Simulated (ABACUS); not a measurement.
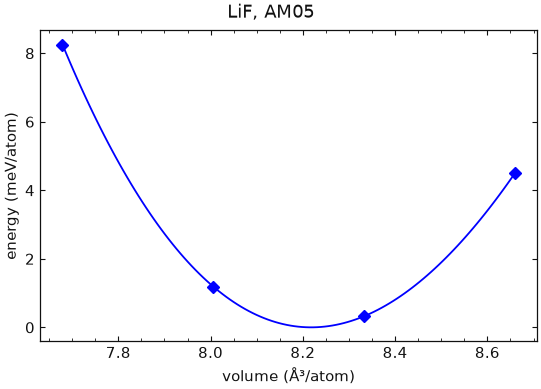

The picture above shows the energy against volume for LiF, space group Fm-3m (No. 225).

Structure:
```cif
data_structure
_symmetry_space_group_name_H-M 'P 1'
_symmetry_Int_Tables_number 1
_cell_length_a 2.8482
_cell_length_b 2.8482
_cell_length_c 2.8482
_cell_angle_alpha 60.000
_cell_angle_beta 60.000
_cell_angle_gamma 60.000
_cell_volume 16.34
loop_
_atom_site_label
_atom_site_type_symbol
_atom_site_fract_x
_atom_site_fract_y
_atom_site_fract_z
_atom_site_occupancy
F1 F 0.50000 0.50000 0.50000 1
Li1 Li 0.00000 0.00000 0.00000 1
```

How it was computed, with ABACUS 3.10.1: DFT in plane waves or numerical atomic orbitals with pseudopotentials, no spin polarisation; energies at scaled volumes of the given cell, shape and fractions fixed, counted from the fit's minimum, third-order Birch-Murnaghan fit. Level: AM05.

```tsv
setting	value
k mesh	9×9×9
occupations	Fermi–Dirac
smearing width	0.05 eV
potentials	PseudoDojo NC SR 0.5 PBE stringent
wave cutoff	1320 eV
density cutoff	5279 eV
program settings	basis pw
```

From this curve and the settings, what does the calculation give for the pressure at the same points?

The pressure falls from 5.19 GPa at volume 7.6790 Å³/atom to −3.13 GPa at 8.6593 Å³/atom, and changes sign near 8.22 Å³/atom.

```csv
volume (Å³/atom),pressure (GPa)
7.6790,5.19
8.0058,1.82
8.3326,-0.91
8.6593,-3.13
```

Run times: 5 timed runs behind this (AM05 equation of state; inputs of 2 atoms) took 1.6 to 6.6 s of wall time each (median 1.7 s), on 4 MPI ranks of AMD EPYC 9R45 (Zen 5). Launch command: `OMP_NUM_THREADS=1 mpirun -np 4 abacus > log`. The hosts were shared with other jobs.
